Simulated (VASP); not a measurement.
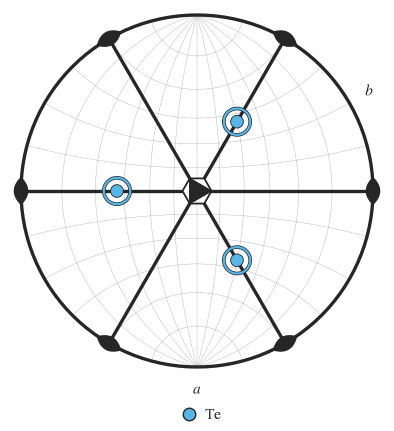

Crystal: Te2W, a cell listed in the Materials Project, as set up for an electronic-structure calculation. Directions from one tungsten atom at (2/3, 1/3, 3/4) to its bonded neighbours, in stereographic projection down c (filled: above the plane of the page or in it, open: below). All values are computed from the atomic coordinates in the standard setting (tolerance 0.002 Å).

Neighbours are counted up to 3.49 Å for Te. The symmetry elements of the site are drawn in: heavy lines are mirror planes (a heavy rim: a mirror in the plane of the page); lens, triangle, square and hexagon are 2-, 3-, 4- and 6-fold axes, a lens in an open square is −4, a triangle in an open hexagon −6; thin dashed diameters join the ends of axes that lie in the page; a small open circle marks inversion.

```yaml
crystal:
  lattice:
    - [3.56155, 0.00000, 0.00000]
    - [-1.78077, 3.08439, 0.00000]
    - [0.00000, 0.00000, 14.84723]
  atoms:
    - { symbol: W, position: [0.66667, 0.33333, 0.75000] }
    - { symbol: W, position: [0.33333, 0.66667, 0.25000] }
    - { symbol: Te, position: [0.33333, 0.66667, 0.62918] }
    - { symbol: Te, position: [0.66667, 0.33333, 0.37082] }
    - { symbol: Te, position: [0.66667, 0.33333, 0.12918] }
    - { symbol: Te, position: [0.33333, 0.66667, 0.87082] }
```

Q: How many neighbours are there, and at what angles?

A: 6: 6 Te at 2.73 Å. Angles between bonds: 81° (6×), 82° (3×), 136° (6×).

Q: What is the site's symmetry in the crystal?

A: Point group -6m2 (D3h), order 12: one −6 axis, three twofold axes, four mirror planes. In P6₃/mmc, No. 194 this is Wyckoff position 2c.

Cost: the PBE single point behind this (6 atoms in its input) took 2.2 min on one MPI rank of Intel Xeon Platinum 8488C (Sapphire Rapids). The command was `mpirun -np 1 vasp_std > vasp.out`. The host was shared, so the time is rough.
